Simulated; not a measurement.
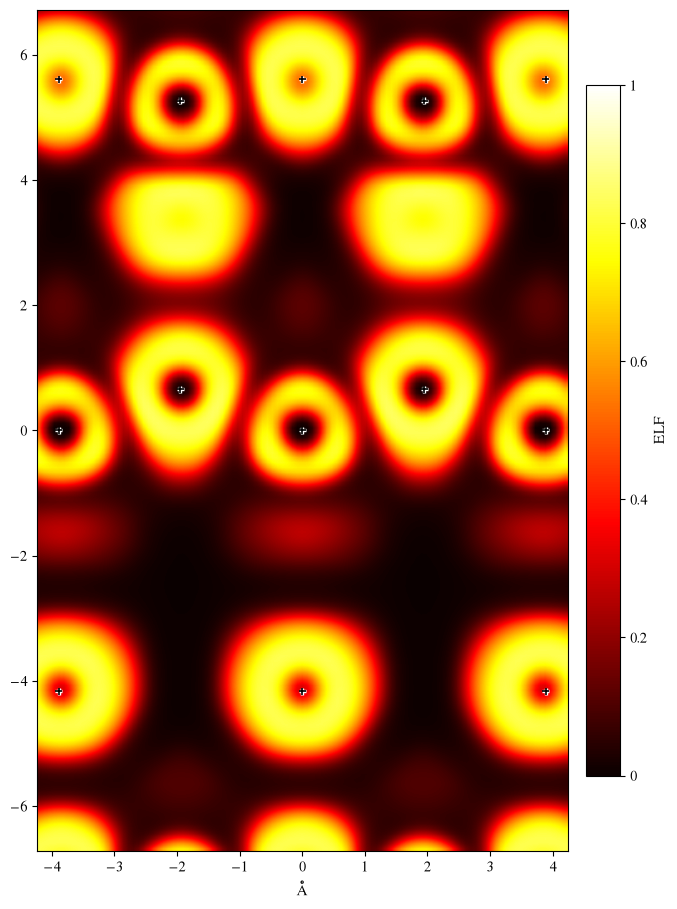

The ELF on a plane through atoms (crosses mark nuclei in the plane).

Computed with an electronic-structure code, DFT, PBE, plane-wave PAW, default files, scalar-relativistic, frozen cores.

Candidates:
A. LiNbO3, a = 5.15 Å, b = 5.15 Å, c = 13.87 Å, α = 90.00°, β = 90.00°, γ = 120.00°. Space group R3c; computed pressure about 3 GPa in this cell.
B. TaNO, a = 12.99 Å, b = 3.89 Å, c = 6.79 Å, α = 90.00°, β = 107.25°, γ = 90.00°. Space group C2/m.
C. Zr3N4, a = 6.74 Å, b = 6.74 Å, c = 6.87 Å, α = 90.00°, β = 90.00°, γ = 90.00°. Space group I-42d.

Question: Which system is this?

Answer: Candidate B: TaNO on the (101̄) plane of the conventional cell, which holds Ta, N and O. Ta–O (1.99 Å): the ELF peaks at about 0.80 in the valence shell of O, 0.6 Å from its nucleus, and drops to about 0.20 between the two atoms (no shared electron pair shows on this line).

Timing: 3 timed runs behind this (inputs of 10 to 14 atoms) took 12 to 41 s of wall time each, on 4 threads of Intel Xeon 6975P-C (Granite Rapids). The hosts were shared, so the times are rough. The program was a development build.
